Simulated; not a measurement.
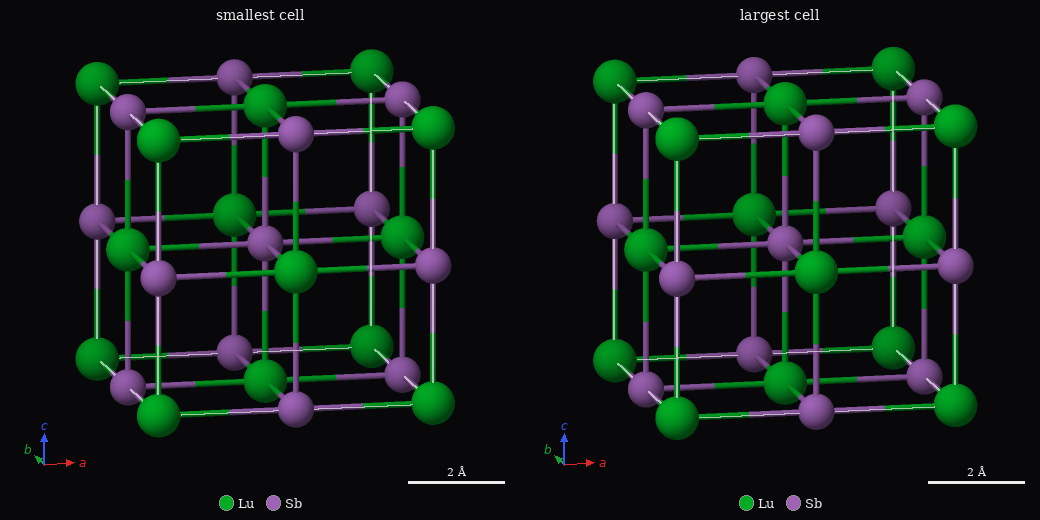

LuSb, rock salt (NaCl type), space group Fm-3m (No. 225), relaxed (cell and atoms, zero pressure) with four choices of dispersion term on top of PBEsol; the smallest and the largest of the relaxed conventional cells are drawn to one scale (sticks follow a distance rule). The start was a structure listed in the Materials Project.

Alike in all runs: unnamed code; functional PBEsol; potentials built-in PAW; cutoff 420 eV; k mesh 8 × 8 × 8 on the run's cell of 2 atoms; occupations fermi-dirac, width 0.05 eV; no spin polarisation; no spin-orbit coupling. All runs are metallic.

| level | volume (Å³/atom) | a (Å) |
| --- | --- | --- |
| none | 26.98 | 5.999 |
| D3(BJ)-ATM | 26.01 | 5.926 |
| D4 | 26.48 | 5.962 |
| D3(BJ) | ? | ? |

Fill in the row of D3(BJ).

Answer. Volume 25.87 Å³/atom; a 5.915 Å. That is the smallest volume of all.

Order the levels by the relaxed volume, smallest first.

Answer. D3(BJ) (25.87 Å³/atom), D3(BJ)-ATM (26.01 Å³/atom), D4 (26.48 Å³/atom), none (26.98 Å³/atom). Rows within a few tenths of a per cent can't be told apart.

Caveat: the plane-wave basis is chosen anew once the cell has moved, so the energies of steps on either side of that aren't comparable; pairwise dispersion terms can overbind metals strongly.

Cost: 4 timed runs behind this (inputs of 2 atoms) needed 6.7 to 7.4 s of wall time each, on 2 threads of AMD EPYC 7R43 (Zen 3). For example: PBEsol+D3(BJ) cell relaxation, 6.7 s; PBEsol+D4 cell relaxation, 6.8 s; PBEsol cell relaxation, 7.4 s. Each time covers all that its run computed. The hosts were shared, and the program was a development build.
